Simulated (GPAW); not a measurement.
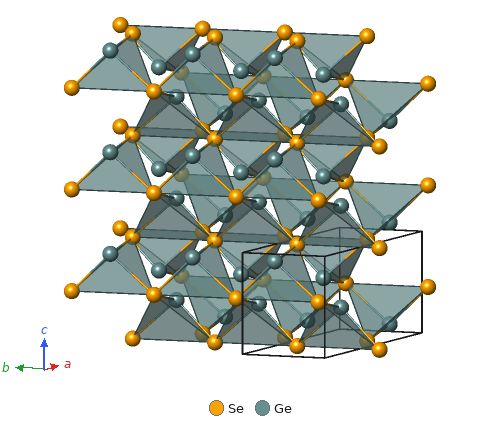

Polyhedra are drawn about Ge (bonds: Ge–Se below 2.9 Å); other atoms are plain spheres.

GeSe (space group Pnma, No. 62). Coordinates: an entry of the Crystallography Open Database, as set up for an electronic-structure calculation.

Sharing among the drawn polyhedra:

```json
{"site": "Ge", "polyhedron": "GeSe3 trigonal pyramid", "corner-sharing neighbours": "6", "edge-sharing": "0", "face-sharing": "0", "bond (Å)": "2.54–2.58"}
```

They form layers of corner-sharing trigonal pyramids parallel to (100).

Run time: the PBE single point behind this (8 atoms in its input) needed 3.3 min of wall time on one thread of Intel Xeon Platinum 8488C (Sapphire Rapids). The host was shared with other jobs.
